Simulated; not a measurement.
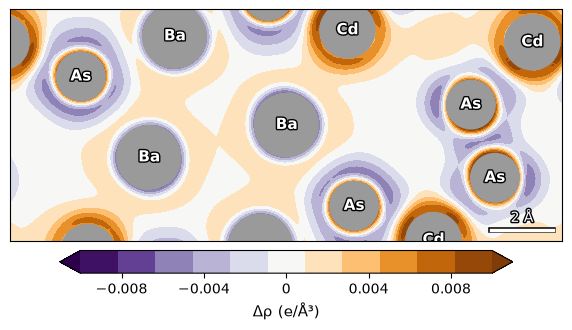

Ba$_{3}$Cd$_{2}$As$_{4}$: difference of two self-consistent densities at the same geometry, ρ(LDA) − ρ(PBE), on the (010) plane of the conventional cell. Grey discs cover the cores, where the PAW densities can't be compared. Cores are masked to 1.0 Å (Ba), 0.9 Å (Cd) and 0.8 Å (As).

Space group C2/m. No gap opens at this level; semilocal functionals can close small gaps.

Both runs: unnamed code, scalar-relativistic, plane waves and PAW, same cutoff, k-points and PAW files (made with PBE).

What differs between the two levels of theory?

Against PBE, and outside the masked cores, the largest gain lies at the edge of the masked cores of Cd and As, and the largest loss lies at the edge of the masked core of Ba.
- Bader charges are Ba +1.26, Cd +0.25 and As −1.13 to −1.00 e with PBE and Ba +1.22, Cd +0.18 and As −1.05 to −0.95 e with LDA.
- At this volume the pressure is 1 GPa with PBE and −3 GPa with LDA.

Time and hardware: of two timed runs behind this (inputs of 9 atoms), the shorter took 2.8 min of wall time and the longer 3.3 min, on 2 threads of Arm Neoverse N1. The hosts were shared, so the times are rough. The program was a development build.
